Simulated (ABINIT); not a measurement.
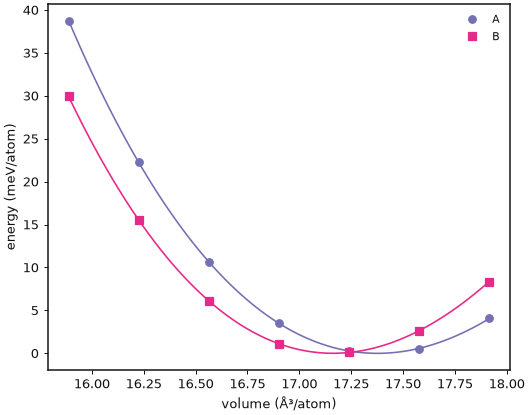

The figure compares two calculations of the energy against volume, each curve from its own zero. The first is for SrO, space group Fm-3m (No. 225).

The cell holds 2 atoms.

Calculation (ABINIT 10.8.3): plane-wave DFT, no spin polarisation; energies at scaled volumes of the given cell, shape and fractions fixed, counted from the fit's minimum, third-order Birch-Murnaghan fit. Level: revPBE with D4.

- k mesh: 9×9×9
- occupations: Fermi–Dirac
- smearing width: 0.05 eV
- potentials: JTH PAW PBE v2.0
- wave cutoff: 625.9 eV
- program settings: ecut fine grid 1224.51 eV

In the second, the level changes from revPBE with D4 to PBE with D4.

Which of A and B is the second calculation, and what did the change do?

Answer. B. The equilibrium volume falls from 17.38 to 17.16 Å³/atom (−1.3 %) and the bulk modulus rises from 82.1 to 87.8 GPa (+6.9 %).

For both, limits of the calculation: pressures at fixed basis lie under the slope of the energies.

V0 and the bulk modulus come from third-order Birch–Murnaghan fits.

Wall times with 2 atoms in the input: PBE+D4 equation of state, 2.4 min; revPBE+D4 equation of state, 2.5 min. They ran on one thread of Arm Neoverse V1. This isn't a like-for-like benchmark. The hosts were shared with other jobs, which can slow a run.
